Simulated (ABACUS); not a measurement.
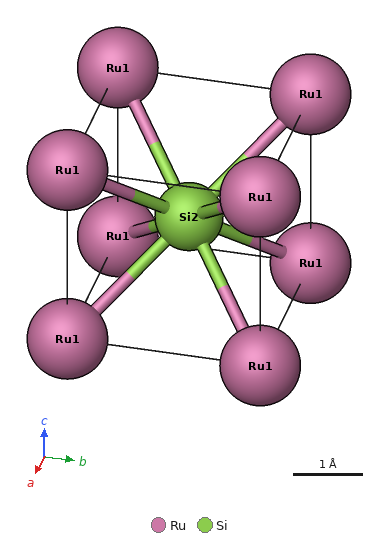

The input geometry (ball-and-stick view of the cell of the calculation, seen at an oblique angle; atoms are numbered from 1 in the order of the input). An atom can appear more than once, as a periodic image. Near neighbours in the periodic cell (some may lie outside the picture): Ru has 8 Si at 2.53 Å; Si has 8 Ru at 2.53 Å.

## RuSi: band-structure run

The run: band-structure run of RuSi (Pm-3m, 2 atoms in the cell). Method and program: Kohn-Sham DFT of a periodic cell, LDA, PseudoDojo NC SR 0.4.1 LDA stringent, no spin polarisation (ABACUS 3.10.1).

The structure derives from a Materials Project entry. It belongs to a series of runs on one base structure; here: bands on the converged density.

Output
```
ABACUS v3.10.1

               Atomic-orbital Based Ab-initio Computation at UStc

 ------------------------------------------------------------------------------------

 READING GENERAL INFORMATION
                           global_out_dir = OUT.SiRu/
                           global_in_card = INPUT
                               pseudo_dir = ./
                              orbital_dir =
                                    DSIZE = 4
                                    GSIZE = 1

 READING UNITCELL INFORMATION
                                    ntype = 2
                  lattice constant (Bohr) = 1.88973
              lattice constant (Angstrom) = 1

 READING ATOM TYPE 1
                               atom label = Ru
                      L=0, number of zeta = 1
                      L=1, number of zeta = 1
                      L=2, number of zeta = 1
             number of atom for this type = 1

 READING ATOM TYPE 2
                               atom label = Si
                      L=0, number of zeta = 1
                      L=1, number of zeta = 1
                      L=2, number of zeta = 1
             number of atom for this type = 1

                        TOTAL ATOM NUMBER = 2
DIRECT COORDINATES
    atom                   x                   y                   z     mag                  vx                  vy                  vz
taud_Ru1            0.0000000000        0.0000000000        0.0000000000  0.0000        0.0000000000        0.0000000000        0.0000000000
taud_Si1            0.5000000000        0.5000000000        0.5000000000  0.0000        0.0000000000        0.0000000000        0.0000000000

                          Volume (Bohr^3) = 167.346
                             Volume (A^3) = 24.798

 Lattice vectors: (Cartesian coordinate: in unit of a_0)
             +2.91612                  +0                  +0
                   +0            +2.91612                  +0
                   +0                  +0            +2.91612
 Reciprocal vectors: (Cartesian coordinate: in unit of 2 pi/a_0)
            +0.342921                  -0                  +0
                   -0           +0.342921                  -0
                   +0                  -0           +0.342921
 The esolver type has been set to : ksdft_pw

                PAO radial cut off (Bohr) = 7

 Read in pseudopotential file is Ru.upf
                     pseudopotential type = NC
          exchange-correlation functional = SLAPWNOGXNOGC
                 nonlocal core correction = 1
                        valence electrons = 16
                                     lmax = 2
                           number of zeta = 4
                     number of projectors = 6
                           L of projector = 0
                           L of projector = 0
                           L of projector = 1
                           L of projector = 1
                           L of projector = 2
                           L of projector = 2
 XC functional updated to : pz
          exchange-correlation functional = PZ
                PAO radial cut off (Bohr) = 7

 Read in pseudopotential file is Si.upf
                     pseudopotential type = NC
          exchange-correlation functional = SLAPWNOGXNOGC
                 nonlocal core correction = 1
                        valence electrons = 4
                                     lmax = 2
                           number of zeta = 2
                     number of projectors = 6
                           L of projector = 0
                           L of projector = 0
                           L of projector = 1
                           L of projector = 1
                           L of projector = 2
                           L of projector = 2
 XC functional updated to : pz
          exchange-correlation functional = PZ
     initial pseudo atomic orbital number = 14

 SETUP THE ELECTRONS NUMBER
            electron number of element Ru = 16
      total electron number of element Ru = 16
            electron number of element Si = 4
      total electron number of element Si = 4
            AUTOSET number of electrons:  = 20
                           occupied bands = 10
                                   NBANDS = 20
                                   NLOCAL = 18

%%%%%%%%%%%%%%%%%%%%%%%%%%%%%%%%%%%%%%%%%%%%%%%%%%%%%%%%%%%%%%%%%%%%%%%%%%%%%%%%%%%%%%%%%%%%%%%%%%%%%%%%%%
 Warning: the number of valence electrons in pseudopotential > 8 for Ru: [Kr] 4d7 5s1
 Pseudopotentials with additional electrons can yield (more) accurate outcomes, but may be less efficient.
 If you're confident that your chosen pseudopotential is appropriate, you can safely ignore this warning.
%%%%%%%%%%%%%%%%%%%%%%%%%%%%%%%%%%%%%%%%%%%%%%%%%%%%%%%%%%%%%%%%%%%%%%%%%%%%%%%%%%%%%%%%%%%%%%%%%%%%%%%%%%

 SETUP THE PLANE WAVE BASIS
 energy cutoff for charge/potential (unit:Ry) = 356
            fft grid for charge/potential = [ 36, 36, 36 ]
                        fft grid division = [ 1, 1, 1 ]
        big fft grid for charge/potential = [ 36, 36, 36 ]
                                     nbxx = 46656
                                     nrxx = 46656

 SETUP PLANE WAVES FOR CHARGE/POTENTIAL
                    number of plane waves = 18949
                         number of sticks = 861

 PARALLEL PW FOR CHARGE/POTENTIAL
     PROC   COLUMNS(POT)             PW
        1            861          18949
 --------------- sum -------------------
        1            861          18949
                            number of |g| = 230
                                  max |g| = 32.1034
                                  min |g| = 0

----------- Double Check Mixing Parameters Begin ------------
mixing_type: broyden
mixing_beta: 0.7
mixing_gg0: 1
mixing_gg0_min: 0.1
mixing_ndim: 8
----------- Double Check Mixing Parameters End ------------

 SETUP K-POINTS
                                    nspin = 1
                                   nkstot = 62
K-POINTS DIRECT COORDINATES
 KPOINTS    DIRECT_X    DIRECT_Y    DIRECT_Z  WEIGHT
       1  0.00000000  0.00000000  0.00000000  1.0000
       2  0.00000000  0.05000000  0.00000000  1.0000
       3  0.00000000  0.10000000  0.00000000  1.0000
       4  0.00000000  0.15000000  0.00000000  1.0000
       5  0.00000000  0.20000000  0.00000000  1.0000
       6  0.00000000  0.25000000  0.00000000  1.0000
       7  0.00000000  0.30000000  0.00000000  1.0000
       8  0.00000000  0.35000000  0.00000000  1.0000
       9  0.00000000  0.40000000  0.00000000  1.0000
      10  0.00000000  0.45000000  0.00000000  1.0000
      11  0.00000000  0.50000000  0.00000000  1.0000
      12  0.05000000  0.50000000  0.00000000  1.0000
      13  0.10000000  0.50000000  0.00000000  1.0000
      14  0.15000000  0.50000000  0.00000000  1.0000
      15  0.20000000  0.50000000  0.00000000  1.0000
      16  0.25000000  0.50000000  0.00000000  1.0000
      17  0.30000000  0.50000000  0.00000000  1.0000
      18  0.35000000  0.50000000  0.00000000  1.0000
      19  0.40000000  0.50000000  0.00000000  1.0000
      20  0.45000000  0.50000000  0.00000000  1.0000
      21  0.50000000  0.50000000  0.00000000  1.0000
      22  0.45000000  0.45000000  0.00000000  1.0000
      23  0.40000000  0.40000000  0.00000000  1.0000
      24  0.35000000  0.35000000  0.00000000  1.0000
      25  0.30000000  0.30000000  0.00000000  1.0000
      26  0.25000000  0.25000000  0.00000000  1.0000
      27  0.20000000  0.20000000  0.00000000  1.0000
      28  0.15000000  0.15000000  0.00000000  1.0000
      29  0.10000000  0.10000000  0.00000000  1.0000
      30  0.05000000  0.05000000  0.00000000  1.0000
[... 32 further k points ...]

           k-point number in this process = 16
       minimum distributed K point number = 15

[... K-POINTS CARTESIAN COORDINATES: 16 rows ...]

[... K-POINTS DIRECT COORDINATES: 16 rows ...]

 SETUP PLANE WAVES FOR WAVE FUNCTIONS
     energy cutoff for wavefunc (unit:Ry) = 89
              fft grid for wave functions = [ 36, 36, 36 ]
                    number of plane waves = 2945
                         number of sticks = 241

 PARALLEL PW FOR WAVE FUNCTIONS
     PROC   COLUMNS(POT)             PW
        1            241           2945
 --------------- sum -------------------
        1            241           2945

 SETUP NONLOCAL PSEUDOPOTENTIALS IN PLANE WAVE BASIS
 Ru non-local projectors:
 projector 1 L=0
 projector 2 L=0
 projector 3 L=1
 projector 4 L=1
 projector 5 L=2
 projector 6 L=2
 Si non-local projectors:
 projector 1 L=0
 projector 2 L=0
 projector 3 L=1
 projector 4 L=1
 projector 5 L=2
 projector 6 L=2
      TOTAL NUMBER OF NONLOCAL PROJECTORS = 36

 Init Non-Local PseudoPotential table :
 Init Non-Local-Pseudopotential done.

                                     npwx = 2397

 Make real space PAO into reciprocal space.
       max mesh points in Pseudopotential = 701
     dq(describe PAO in reciprocal space) = 0.01
                                    max q = 1136

 number of pseudo atomic orbitals for Ru is 4
WARNING: norm of atomic wavefunction # 3 of atomic type Ru is 0.999788, renormalized
WARNING: norm of atomic wavefunction # 4 of atomic type Ru is 0.993087, renormalized

 number of pseudo atomic orbitals for Si is 2
WARNING: norm of atomic wavefunction # 1 of atomic type Si is 0.999877, renormalized
WARNING: norm of atomic wavefunction # 2 of atomic type Si is 0.996323, renormalized

 -------------------------------------------
 NONSELF-CONSISTENT
 -------------------------------------------
                                 init_chg = file
 try to read charge from file
 Read in the charge density: OUT.SiRu//SiRu-CHARGE-DENSITY.restart

 PW ALGORITHM --------------- ION=   1  ELEC=   1--------------------------------
 k(1/62) Iter steps (avg)=21 threshold=1e-07
 k(2/62) Iter steps (avg)=19 threshold=1e-07
 k(3/62) Iter steps (avg)=20 threshold=1e-07
 k(4/62) Iter steps (avg)=21 threshold=1e-07
 k(5/62) Iter steps (avg)=23 threshold=1e-07
 k(6/62) Iter steps (avg)=16 threshold=1e-07
 k(7/62) Iter steps (avg)=15 threshold=1e-07
 k(8/62) Iter steps (avg)=18 threshold=1e-07
 k(9/62) Iter steps (avg)=17 threshold=1e-07
 k(10/62) Iter steps (avg)=14 threshold=1e-07
 k(11/62) Iter steps (avg)=15 threshold=1e-07
 k(12/62) Iter steps (avg)=15 threshold=1e-07
 k(13/62) Iter steps (avg)=16 threshold=1e-07
 k(14/62) Iter steps (avg)=19 threshold=1e-07
 k(15/62) Iter steps (avg)=21 threshold=1e-07
 k(16/62) Iter steps (avg)=14 threshold=1e-07
[... levels at 16 k points of this process ...]

 Density error is 0.00000000000
                          Error Threshold = 1.00000000000e-07
----------------------------------------------------------
     Energy           Rydberg                 eV
----------------------------------------------------------
 E_KohnSham     -210.7735118088      -2867.7207480693
 E_KS(sigma->0) -210.7728090263      -2867.7111862234
 E_Harris       -210.7735118088      -2867.7207480693
 E_band         -4.9880773511        -67.8662740391
 E_one_elec     -56.0660786894       -762.8181346919
 E_Hartree      41.3911315126        563.1552352384
 E_xc           -37.4246578454       -509.1885923975
 E_Ewald        -158.6725012217      -2158.8501325265
 E_entropy(-TS) -0.0014055649        -0.0191236918
 E_descf        0.0000000000         0.0000000000
 E_exx          0.0000000000         0.0000000000
 E_Fermi        1.4741937231         20.0574345903
----------------------------------------------------------

 charge density convergence is achieved
 final etot is -2867.7207481 eV
 EFERMI = 20.057434590 eV

 STATE ENERGY(eV) AND OCCUPATIONS    NSPIN == 1
 1/16 kpoint (Cartesian) = 0.0000 0.0000 0.0000 (2373 pws)
       1       -53.3360      0.0322581
       2       -23.3306      0.0322581
       3       -23.3306      0.0322581
       4       -23.3306      0.0322581
       5        6.28070      0.0322581
       6        14.2715      0.0322581
       7        14.2715      0.0322581
       8        18.5444      0.0322581
       9        18.5444      0.0322581
      10        18.5444      0.0322581
      11        22.0924    6.80846e-20
      12        22.0924    6.80846e-20
      13        22.0924    6.80846e-20
      14        28.9404    2.24801e-79
      15        28.9404    2.24801e-79
      16        30.7757        0.00000
      17        38.5602        0.00000
      18        38.5602        0.00000
      19        38.5602        0.00000
      20        38.6555        0.00000

 2/16 kpoint (Cartesian) = 0.0000 0.017146 0.0000 (2381 pws)
       1       -53.3355      0.0322581
       2       -23.3377      0.0322581
       3       -23.3299      0.0322581
       4       -23.3299      0.0322581
       5        6.32971      0.0322581
       6        14.2784      0.0322581
       7        14.2915      0.0322581
       8        18.4343      0.0322581
       9        18.4343      0.0322581
      10        18.5523      0.0322581
      11        21.9014    3.10849e-18
      12        22.2372    3.75948e-21
      13        22.2372    3.75948e-21
      14        28.8167    2.66878e-78
      15        29.0927    1.07047e-80
      16        30.9396        0.00000
      17        37.8011        0.00000
      18        37.8011        0.00000
      19        38.5636        0.00000
      20        38.6505        0.00000

 3/16 kpoint (Cartesian) = 0.0000 0.034292 0.0000 (2381 pws)
       1       -53.3339      0.0322581
       2       -23.3582      0.0322581
       3       -23.3281      0.0322581
       4       -23.3281      0.0322581
       5        6.47570      0.0322581
       6        14.2868      0.0322581
       7        14.3506      0.0322581
       8        18.1518      0.0322581
       9        18.1518      0.0322581
      10        18.5754      0.0322581
      11        21.4264    4.15274e-14
      12        22.6247    1.62210e-24
      13        22.6247    1.62210e-24
      14        28.4720    2.63408e-75
      15        29.3952    2.52410e-83
      16        31.4935        0.00000
      17        36.8266        0.00000
      18        36.8266        0.00000
      19        38.3071        0.00000
      20        38.8930        0.00000

 4/16 kpoint (Cartesian) = 0.0000 0.051438 0.0000 (2397 pws)
       1       -53.3314      0.0322581
       2       -23.3901      0.0322581
       3       -23.3253      0.0322581
       4       -23.3253      0.0322581
       5        6.71569      0.0322581
       6        14.2593      0.0322581
       7        14.4451      0.0322581
       8        17.7846      0.0322581
       9        17.7846      0.0322581
      10        18.6116      0.0322581
      11        20.8618    3.32619e-09
      12        23.1694    3.00908e-29
      13        23.1694    3.00908e-29
      14        27.9700    6.03852e-71
      15        29.6419    1.81402e-85
      16        32.4659        0.00000
      17        35.7606        0.00000
      18        35.7606        0.00000
      19        37.9342        0.00000
      20        39.2210        0.00000

 5/16 kpoint (Cartesian) = 0.0000 0.068584 0.0000 (2393 pws)
       1       -53.3282      0.0322581
       2       -23.4301      0.0322581
       3       -23.3218      0.0322581
       4       -23.3218      0.0322581
       5        7.04493      0.0322581
       6        14.1378      0.0322581
       7        14.5688      0.0322581
       8        17.3988      0.0322581
       9        17.3988      0.0322581
      10        18.6579      0.0322581
      11        20.3788    5.20630e-05
      12        23.8091    8.35558e-35
      13        23.8091    8.35558e-35
      14        27.3836    7.48095e-66
      15        29.8087    6.45614e-87
      16        33.7224        0.00000
      17        34.6654        0.00000
      18        34.6654        0.00000
      19        37.5012        0.00000
      20        39.5659        0.00000

 6/16 kpoint (Cartesian) = 0.0000 0.085730 0.0000 (2373 pws)
       1       -53.3246      0.0322581
       2       -23.4742      0.0322581
       3       -23.3178      0.0322581
       4       -23.3178      0.0322581
       5        7.45708      0.0322581
       6        13.8644      0.0322581
       7        14.7128      0.0322581
       8        17.0342      0.0322581
       9        17.0342      0.0322581
      10        18.7100      0.0322581
      11        20.0894      0.0111424
      12        24.5092    6.93396e-41
      13        24.5092    6.93395e-41
      14        26.7778    1.36777e-60
      15        29.9250    6.31401e-88
      16        33.5762        0.00000
      17        33.5762        0.00000
      18        35.0548        0.00000
      19        37.0593        0.00000
      20        38.7610        0.00000

[... levels at 10 further k points ...]

 --------------------------------------------
 !FINAL_ETOT_IS -2867.720748069287 eV
 --------------------------------------------

 Output bands in file: OUT.SiRu/BANDS_1.dat
```

Standard output
```
ABACUS v3.10.1
,Total thread number: 4,Local thread limit: 256

               Atomic-orbital Based Ab-initio Computation at UStc

 dft_functional readin is: pz
 dft_functional in pseudopot file is: SLAPWNOGXNOGC
 Please make sure this is what you need
 dft_functional readin is: pz
 dft_functional in pseudopot file is: SLAPWNOGXNOGC
 Please make sure this is what you need

%%%%%%%%%%%%%%%%%%%%%%%%%%%%%%%%%%%%%%%%%%%%%%%%%%%%%%%%%%%%%%%%%%%%%%%%%%%%%%%%%%%%%%%%%%%%%%%%%%%%%%%%%
 Warning: the number of valence electrons in pseudopotential > 8 for Ru: [Kr] 4d7 5s1
 Pseudopotentials with additional electrons can yield (more) accurate outcomes, but may be less efficient.
 If you're confident that your chosen pseudopotential is appropriate, you can safely ignore this warning.
%%%%%%%%%%%%%%%%%%%%%%%%%%%%%%%%%%%%%%%%%%%%%%%%%%%%%%%%%%%%%%%%%%%%%%%%%%%%%%%%%%%%%%%%%%%%%%%%%%%%%%%%%

 UNIFORM GRID DIM        : 36 * 36 * 36
 UNIFORM GRID DIM(BIG)   : 36 * 36 * 36
 ---------------------------------------------------------
 ---------------------------------------------------------
 SPIN    KPOINTS         PROCESSORS  THREADS
 1       62              4           4
 ---------------------------------------------------------
 Use plane wave basis
 ---------------------------------------------------------
 ELEMENT NATOM       XC
 Ru      1
 Si      1
 ---------------------------------------------------------
 Initial plane wave basis and FFT box
 ---------------------------------------------------------
 -------------------------------------------
 NONSELF-CONSISTENT :
 -------------------------------------------
 START CHARGE      : file
 ITER       ETOT/eV          EDIFF/eV         DRHO     TIME/s
 DA1     -2.86772075e+03   0.00000000e+00   0.0000e+00   3.64
```

The run was set up as follows.

Input
```
INPUT_PARAMETERS
suffix              SiRu
calculation         nscf
basis_type          pw
pseudo_dir          ./
symmetry            -1
dft_functional      pz
ecutwfc             89.0
pseudo_rcut         7
nspin               1
nbands              20
ks_solver           dav
smearing_method     fd
smearing_sigma      0.00367493
scf_thr             1e-08
scf_nmax            100
mixing_type         broyden
mixing_beta         0.7
init_chg            file
pw_diag_thr         1e-07
out_band            1
kpar                4
```

File STRU
```
ATOMIC_SPECIES
Ru 101.0700 Ru.upf
Si 28.0850 Si.upf

LATTICE_CONSTANT
1.8897261246

LATTICE_VECTORS
2.9161240700 0.0000000000 0.0000000000
0.0000000000 2.9161240700 0.0000000000
0.0000000000 0.0000000000 2.9161240700

ATOMIC_POSITIONS
Direct

Ru
0.0
1
0.0000000000 0.0000000000 0.0000000000 1 1 1

Si
0.0
1
0.5000000000 0.5000000000 0.5000000000 1 1 1
```

File KPT
```
K_POINTS
8
Line
0.00000000 0.00000000 0.00000000 10 // G
0.00000000 0.50000000 0.00000000 10 // X
0.50000000 0.50000000 0.00000000 10 // M
0.00000000 0.00000000 0.00000000 10 // G
0.50000000 0.50000000 0.50000000 10 // R
0.00000000 0.50000000 0.00000000 1 // X
0.50000000 0.50000000 0.00000000 10 // M
0.50000000 0.50000000 0.50000000 1 // R
```

Launched with:
```bash
OMP_NUM_THREADS=1 mpirun -np 4 abacus > log
```

Key numbers

```tsv
quantity	value
outcome	converged
space group (tolerance 0.01 Å)	Pm-3m (221)
electrons treated	20
hardware	4 threads of AMD EPYC (Zen 3), 192 GiB of memory available, shared host
wall time	5.3 s (CPU time 17 s)
peak memory	0.36 GiB
```
